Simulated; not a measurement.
Consider C.

Input

```
crystal:
  lattice:
    - [1.22804797, -2.12706182, 0.0]
    - [1.22804797, 2.12706182, 0.0]
    - [0.0, 0.0, 7.17326776]
  atoms:
    - { symbol: C, position: [0.08337946, 0.91662054, 0.7531376] }
    - { symbol: C, position: [0.58337946, 0.41662054, 0.2468624] }
    - { symbol: C, position: [0.91662054, 0.08337946, 0.2468624] }
    - { symbol: C, position: [0.41662054, 0.58337946, 0.7531376] }
basis:
  ecutwfc: 420
kpoints:
  mp_grid: { grid: [18, 18, 6] }
hamiltonian:
  xc: lda
scf:
  occupations: { method: gaussian, width: 0.1 }
output:
  forces: true
  stress: true
  eigenvalues: true
  populations: true
  write_density: true
  write_potential: true
  elf: true
  volumetric_format: npy
```

Run with:

```sh
dft run input.yaml --threads 1 --pin off --max-ram 2560MiB --backend cpu --events-out ev --progress --plain --runs-dir out
```

Below, planes, directions and counts refer to the conventional cell (a = 2.46 Å, b = 4.25 Å, c = 7.17 Å, α = 90.00°, β = 90.00°, γ = 90.00°).

Space group Cmme; a cell that goes back to a database of computed crystals (as listed there, or changed since), not necessarily the ambient phase; computed pressure about −4 GPa in this cell.

All numbers below come from DFT LDA, scalar-relativistic, plane waves, PAW.

Q: What will maps of the valence pseudo-density and electron localisation function show?

A: C–C (1.42 Å): the density is about 2 e/Å³ at the midpoint; the ELF peaks at about 0.95 between the atoms: localised, covalent bonding.

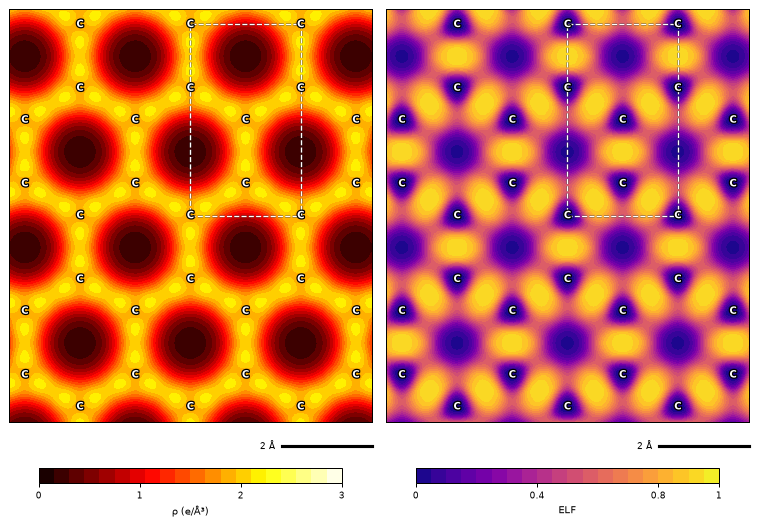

Computed valence pseudo-density and electron localisation function on the (001) plane of the conventional cell, in this order. 

Core electrons are frozen (PAW), and the valence fields are smoothed inside the atomic spheres.

A run of the LDA single point behind this (4 atoms in its input) needed 21 s (wall time) on one thread of Intel Xeon at 2.5 GHz (Skylake/Cascade Lake), with a peak memory of 0.43 GiB. The host was shared with other jobs. The program was a development build.
